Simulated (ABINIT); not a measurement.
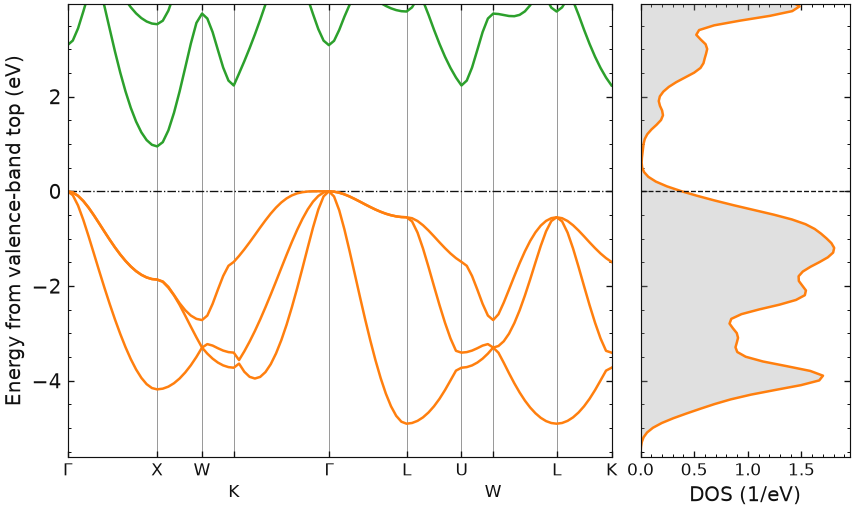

Band structure and density of states. Energies are counted from the top of the valence band. The path runs straight from each named point to the next. The DOS curve is built from the levels of the k mesh with Gaussians 0.55 eV wide, which also blur the band edges; ripples of that width can come from the mesh.

Which Bravais lattice do the labels of the path belong to?

Answer. A face-centred cubic lattice: the path Γ–X–W–K–Γ–L–U–W–L–K runs through the special points of its Brillouin zone.

The material is rocksalt MgTe, space group Fm-3m, 2 atoms in the primitive cell; cubic a = 5.945 Å.

ABINIT 10.8.3 (patched build); r2SCAN, JTH PAW PBE v2.0, no spin polarisation, no spin-orbit coupling, 8×8×8 k mesh, 626 eV cutoff.

Read off the fundamental gap and say whether it is direct.

Answer. A semiconductor. The gap along this path is 0.95 eV and indirect, from the valence-band top at Γ to the conduction-band bottom at X; the smallest direct gap is 2.81 eV, at X.

What are the direct gaps at Γ, W and X?

Answer. The direct gaps are 3.09 eV at Γ, 6.47 eV at W and 2.81 eV at X.

How many bands meet at the valence-band top?

Answer. Three bands meet at the valence-band top at Γ: it is triply degenerate (spin aside).

The PAW data sets were made with another functional. Spin-orbit coupling is left out, which matters for Te. LDA, GGA and most meta-GGA functionals understate gaps. The usual form of MgTe is wurtzite or NiAs-type.

Timing: the r2SCAN band structure behind this (2 atoms in its input) took 4.3 min (wall time) on one thread of Arm Neoverse V2. The command was `abinit run.abi > log 2>&1`. The host was shared with other jobs, which can slow a run.
